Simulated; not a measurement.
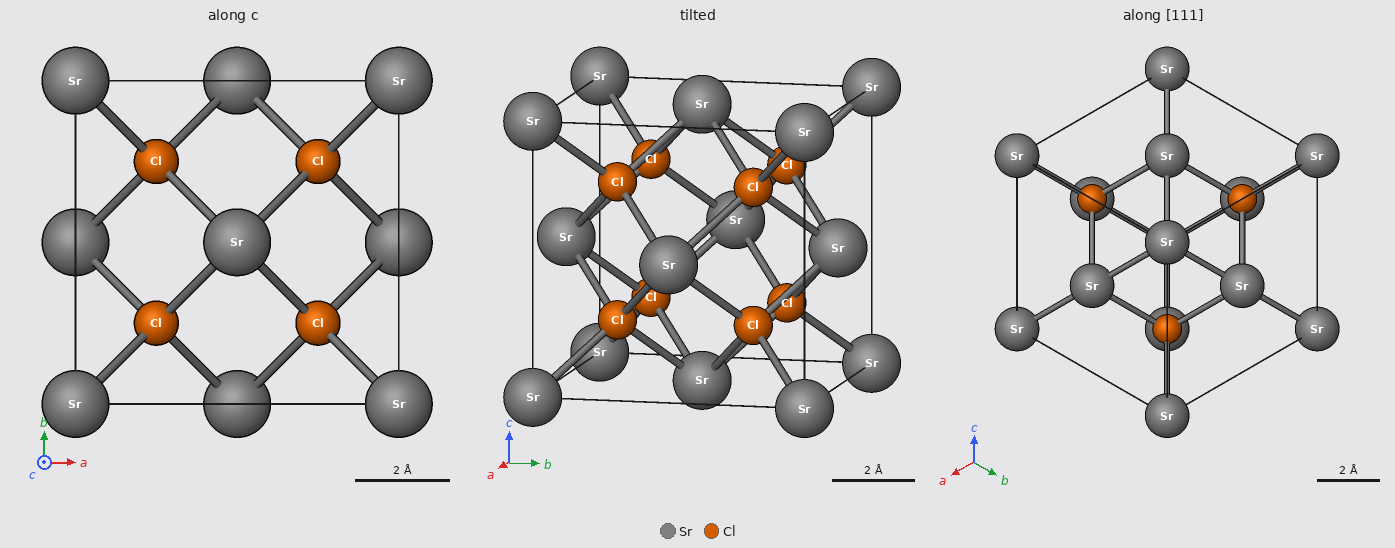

The image is a ball-and-stick drawing of a crystal, viewed along the c axis, slightly off an axis and along [111]. The wireframe shows the conventional unit cell.

The box has a = 6.91 Å, b = 6.91 Å, c = 6.91 Å, α = 90.00°, β = 90.00°, γ = 90.00°.

Question: Which compound is drawn?

Answer: SrCl$_{2}$. The cell holds 4 Sr, 8 Cl, counting shared atoms by their share.

Question: What are the crystal system and the lattice centring?

Answer: Face-centred cubic.

Question: What space-group symmetry does the structure have?

Answer: Fm-3m (No. 225), with Sr on 4a and Cl on 8c.

Question: Identify the structure type.

Answer: Fluorite (CaF₂ type).

Question: What does the coordination shell of Cl look like?

Answer: Each Cl has four Sr in a tetrahedral arrangement at about 3.0 Å.

Question: What kind of network do the bonds form?

Answer: The bonds build a three-dimensional framework.

Starting structure: a structure as deposited in the Crystallography Open Database. Earlier steps of the study may have refined or changed the cell and positions. It was run through an electronic-structure code as a DFT input.

The PBEsol phonon run behind this took 15 s (wall time) on 2 threads of Arm Neoverse V2. The command was `dft run input.yaml --threads 2 --pin off --max-ram 2211MiB --backend cpu --events-out ev --progress --plain --runs-dir out`. The host was shared, and the program was a development build.
